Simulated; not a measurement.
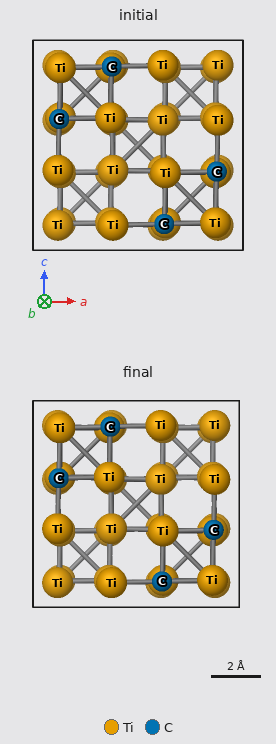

The structure of crystalline Ti$_{2}$C (set up in Fd-3m) (coarse preliminary run) before (top) and after (bottom) a relaxation, at one scale.

Style: ball-and-stick. Shown: the conventional cell (4 times the calculation's cell), along the b axis. Lengths and directions refer to the drawn axes.

Level of theory: DFT LDA, scalar-relativistic, plane waves, PAW. Set-up: plane-wave cutoff 420 eV; k-point mesh 4 × 4 × 4; occupations gaussian; smearing width 0.1 eV; no spin polarisation; cell and atoms relaxed; force threshold 0.05 eV/Å; at most 80 steps.

**What changed between the two?**

The largest moves relative to the cell, 0.006 Å, are those of Ti atoms. C stays in place. Cell: a = b = c 8.625 → 8.478 Å (−1.7 %). Volume −5.0 %. Near-neighbour distances that change, for instance: Ti–Ti 3.197 → 3.134 Å, Ti–Ti 3.051 → 2.999 Å, Ti–Ti 2.901 → 2.861 Å, C–Ti 2.105 → 2.073 Å. The space group stays Fd-3m (No. 227). Over 2 accepted moves (4 points after the start) the energy falls by 0.232 eV per cell of the calculation. The largest force component goes from 0.27 to 0.0063 eV/Å. The pressure goes from −9.16 to −0.13 GPa. The line search rejected the trial step at point 1 of the run, counted from 0. At 1 point the geometry stayed and the basis and grid were re-selected for the new cell (energy shift of 7.7 meV per cell of the calculation at most each time).

A run of the LDA cell relaxation behind this (12 atoms in its input) took 21 s of wall time on 4 threads of Intel Xeon at 2.5 GHz (Skylake/Cascade Lake), with a peak memory of 0.65 GiB. Launch command: `dft run input.yaml --threads 4 --pin off --max-ram 12288MiB --backend cpu --events-out ev --progress --plain --runs-dir out`. The host was shared with other jobs. The program was a development build.
